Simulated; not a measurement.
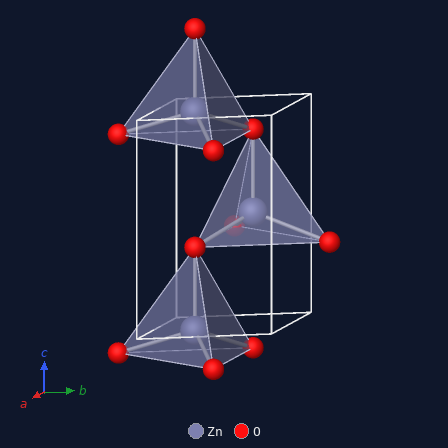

System: ZnO, space group P6_3mc (No. 186). The picture shows the cell.

Input file:
```
crystal:
  lattice:
    - [3.249308, 0.0, 0.0]
    - [-1.624654, 2.8139832727, 0.0]
    - [0.0, 0.0, 5.205709]
  atoms:
    - { symbol: Zn, position: [0.6666666667, 0.3333333333, 0.0] }
    - { symbol: Zn, position: [0.3333333333, 0.6666666667, 0.5] }
    - { symbol: O, position: [0.3333333333, 0.6666666667, 0.87901] }
    - { symbol: O, position: [0.6666666667, 0.3333333333, 0.37901] }
hamiltonian:
  xc: pbe
  pseudopotentials: { kind: paw }
kpoints:
  mp_grid: { grid: [7, 7, 4] }
scf:
  occupations: { method: fixed }
phonons:
  method: dfpt
  dielectric: true
  rigid_motions: translations
```

Run as:
```bash
dft run input.yaml --threads 2 --pin off --max-ram 5632MiB --backend cpu --events-out ev --progress --plain --runs-dir out
```

Method: Born effective charges by linear response at the zone centre, in units of the proton charge, Cartesian axes of the given cell; plane-wave DFT, no spin polarisation. Level: PBE.

- k mesh: 7×7×4
- occupations: fixed
- potentials: built-in PAW
- wave cutoff: 420 eV
- density cutoff: 1680 eV
- program settings: xc grid level 2, xc grid task dfpt_response

Predict the mean Born effective charge of each atom. The cases: Zn 1; Zn 2; O 1; O 2.

All are equal in size, 2.13 e, and the charges add up to 0.00 e. The diagonal components of each atom differ by at most 0.05 e.

```csv
atom,mean Born effective charge (e),Born charge xx (e),Born charge zz (e)
Zn 1,2.13,2.117,2.167
Zn 2,2.13,2.117,2.167
O 1,-2.13,-2.117,-2.167
O 2,-2.13,-2.117,-2.167
```

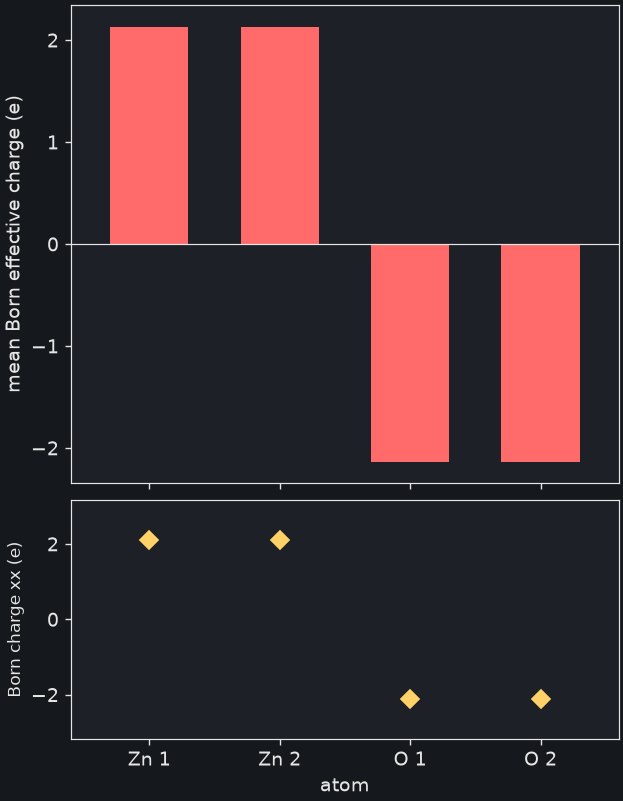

Cost: the PBE phonon run behind this needed 92 s on 2 threads of Intel Xeon at 2.5 GHz (Skylake/Cascade Lake), with a peak memory of 0.75 GiB. The host was shared, so the time is rough. The program was a development build.
